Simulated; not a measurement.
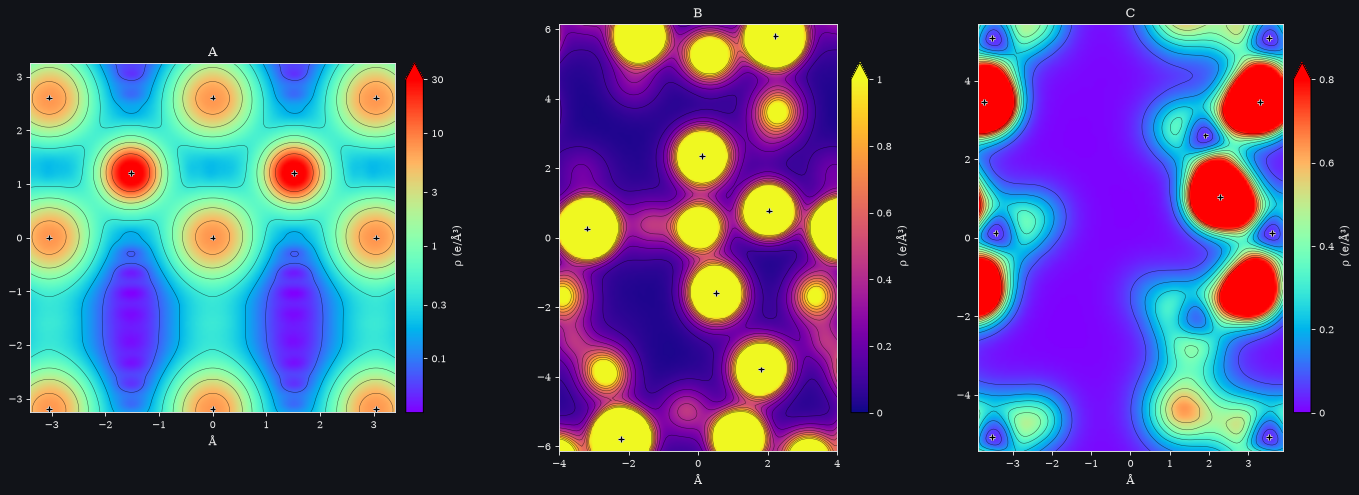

The valence pseudo-density of 3 systems, each on a plane through atoms (crosses mark nuclei in the plane).

Method: DFT PBEsol, scalar-relativistic, plane waves, PAW.

System 1: Zr8O15F (cell with a defect), the (110) plane of the calculation cell. The program warned that a starting moment wasn't kept; spin-polarised, but the moments vanished.

System 2: Ga2O3, the (100) plane of the conventional cell. Space group C2/m; a cell that goes back to a database of computed crystals (as listed there, or changed since), not necessarily the ambient phase.

System 3: Si8TeO15 (cell with a defect), the (011) plane of the calculation cell. 

Which map belongs to which system?

Answer. Panel A is system 2, Ga2O3: the plane holds Ga and O. Ga–O (1.95 Å): the density is about 0.66 e/Å³ at the midpoint. Panel B is system 1, Zr8O15F: the plane holds Zr, F and O. Panel C is system 3, Si8TeO15: the plane holds Si and O. Si–O (1.62 Å): ρ at the midpoint is about 1.3 e/Å³.

Wall-clock times: PBEsol cell relaxation (10 atoms), 15 s on 8 threads of Arm Neoverse V2; PBEsol relaxation (2 runs, 24 atoms), 34 to 45 s each on 8 threads of Arm Neoverse V1. The times give a sense of scale, and aren't a controlled comparison. The hosts were shared, so the times are rough. The program was a development build.
